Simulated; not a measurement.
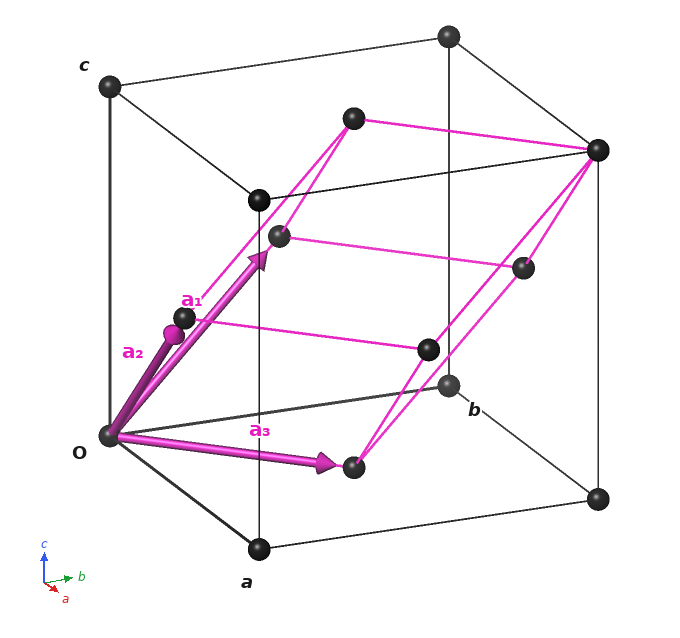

Crystal: In2Au, a calculation's input that goes back to an entry of the Crystallography Open Database (an earlier step may have relaxed or displaced it). The conventional cell (thin) and a primitive cell (coloured, vectors a₁, a₂, a₃), with the lattice points alone. Geometry calculated from the standardised cell; symmetry tolerance 0.002 Å.

a = 6.502 Å, b = 6.502 Å, c = 6.502 Å, α = 90.00°, β = 90.00°, γ = 90.00°.

What is the centring, and how are the primitive vectors built?

Answer. F, face-centred cubic, with lattice points at (0, 0, 0), (1/2, 1/2, 0), (1/2, 0, 1/2), (0, 1/2, 1/2). a₁ = 1/2 b + 1/2 c; a₂ = 1/2 a + 1/2 c; a₃ = 1/2 a + 1/2 b.

Give the primitive cell's size and content.

Answer. Edges 4.598, 4.598, 4.598 Å; angles 60.00°, 60.00°, 60.00°; volume 68.72 Å³, 1/4 of the conventional cell; 3 of its 12 atoms.

The run behind this (3 atoms in its input) took 55 s on one thread (processor not recorded). The program was a development build.
